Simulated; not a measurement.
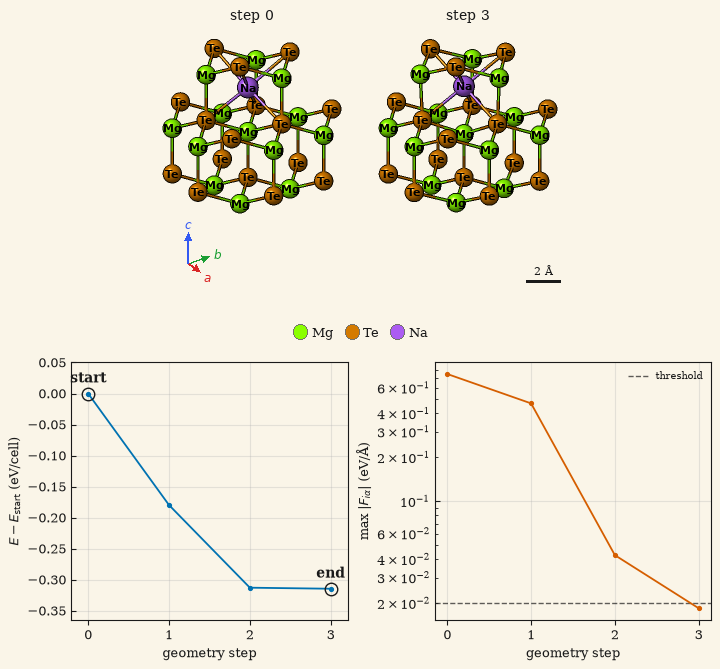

First and last geometry of a relaxation of a defect cell of composition NaMg₈Te₈ (cell charge +1), with the history of the run. Style: ball-and-stick. Shown: the atoms within 5.8 Å of the atom that moves most (axes of the conventional cell (3 times the calculation's cell)), slightly off an axis. Lengths and directions refer to the drawn axes.

Case: Na interstitial, charge +1, atoms relaxed.

The calculation used DFT PBE, scalar-relativistic, plane waves, PAW. Set-up: plane-wave cutoff 420 eV; k-point mesh 2 × 2 × 2; occupations gaussian; smearing width 0.02 eV; no spin polarisation; atoms relaxed in a fixed cell; force threshold 0.02 eV/Å; at most 60 steps.

**What do the curves and the structures tell?**

It converged. A Mg atom moves most: 0.13 Å along −c. By element the largest moves are Mg 0.13 Å, Na 0.08 Å, Te 0.03 Å. The cell doesn't change. Near-neighbour distances that change, for instance: Mg–Na 2.732 → 2.940 Å, Mg–Te 2.819 → 2.697 Å, Mg–Na 2.844 → 2.941 Å, Na–Te 3.312 → 3.235 Å. Bond angles that change, for instance: Mg–Te–Mg 109.5° → 114.9°, Te–Mg–Te 109.5° → 106.6°, Te–Mg–Te 109.5° → 112.2°. Over 3 geometry steps the energy falls by 0.315 eV per cell of the calculation. Largest force component: 0.75 eV/Å at the start, 0.018 eV/Å at the end.

Limits of the set-up: the cell is charged, on a uniform background, and energies carry no finite-size correction.

Run time: the PBE relaxation behind this (17 atoms in its input) took 76 s of wall time on 4 threads of Intel Xeon at 2.7 GHz, with a peak memory of 1.8 GiB. Command: `dft run input.yaml --threads 4 --pin off --max-ram 8192MiB --backend cpu --events-out ev --progress --plain --runs-dir out`. The host was shared, and the program was a development build.
